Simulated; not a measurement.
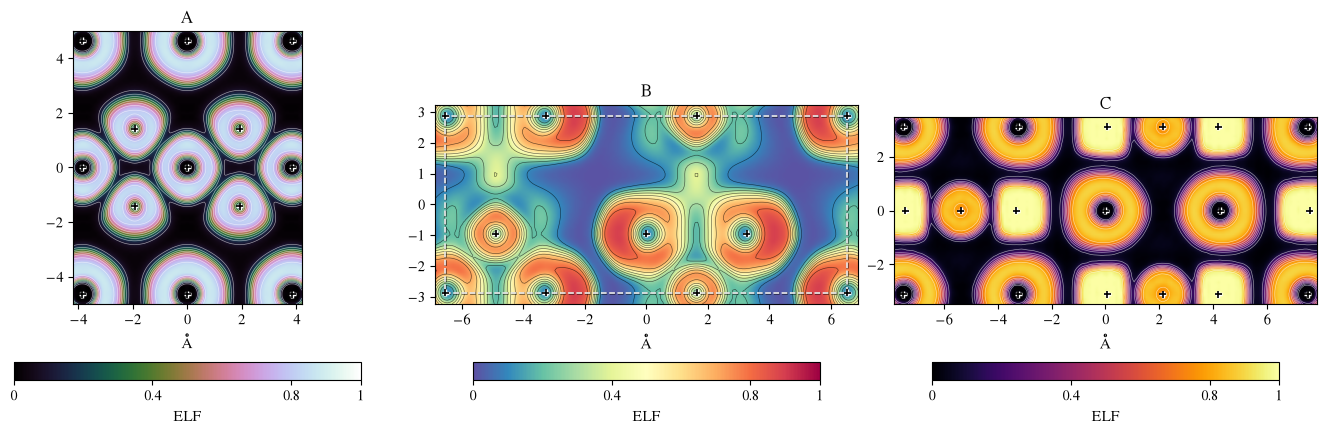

The electron localisation function of 3 systems, each on a plane through atoms (crosses mark nuclei in the plane).

The calculation used DFT, PAW plane waves, PBE.

System 1: LaBi₂BrO₄, the (100) plane of the conventional cell. Space group P4/mmm; built by placing these elements on a known structure type; not relaxed (largest force 1.9 eV/Å); computed pressure about 16 GPa in this cell.

System 2: Cs₂CaH₄, the (11̄0) plane of the conventional cell. Space group I4/mmm; built by placing these elements on a known structure type; not relaxed (largest force 0.9 eV/Å); computed pressure about 4 GPa in this cell.

```
CELL_PARAMETERS angstrom
4.40026 0.00000 0.00000
0.00000 4.40026 0.00000
0.00000 0.00000 15.02220
ATOMIC_POSITIONS crystal
Cs 0.00000 0.00000 0.35800
Cs 0.50000 0.50000 0.85800
Cs 0.00000 0.00000 0.64200
Cs 0.50000 0.50000 0.14200
H 0.00000 0.50000 0.00000
H 0.50000 0.00000 0.50000
H 0.50000 0.00000 0.00000
H 0.00000 0.50000 0.50000
Ca 0.00000 0.00000 0.00000
Ca 0.50000 0.50000 0.50000
H 0.00000 0.00000 0.13700
H 0.50000 0.50000 0.63700
H 0.00000 0.00000 0.86300
H 0.50000 0.50000 0.36300
```

System 3: MoSe₂, the (110) plane of the conventional cell. Space group P6₃/mmc; not relaxed (largest force 0.5 eV/Å); computed pressure about 3 GPa in this cell; computed without spin polarisation.

```
CELL_PARAMETERS angstrom
3.32575 0.00000 0.00000
-1.66288 2.88018 0.00000
0.00000 0.00000 13.04811
ATOMIC_POSITIONS crystal
Se 0.33333 0.66667 0.62500
Se 0.66667 0.33333 0.12500
Se 0.33333 0.66667 0.87500
Se 0.66667 0.33333 0.37500
Mo 0.33333 0.66667 0.25000
Mo 0.66667 0.33333 0.75000
```

> Match each panel to its system.

Panel A is system 1, LaBi₂BrO₄: the plane holds La, O and Br. La–O (2.39 Å): the ELF is about 0.25 at the midpoint: an ionic contact with no shared pair. Panel B is system 3, MoSe₂: the plane holds Se and Mo. Mo–Se (2.52 Å): the ELF is about 0.50 at the midpoint. Panel C is system 2, Cs₂CaH₄: the plane holds Cs, Ca and H. Ca–H (2.06 Å): the ELF climbs to about 1 towards the hydrogen; an ionic contact to a hydride ion.

Time and hardware: 3 timed runs behind this (inputs of 6 to 8 atoms) needed 54 to 76 s of wall time each, on one thread (processor not recorded). The program was a development build.
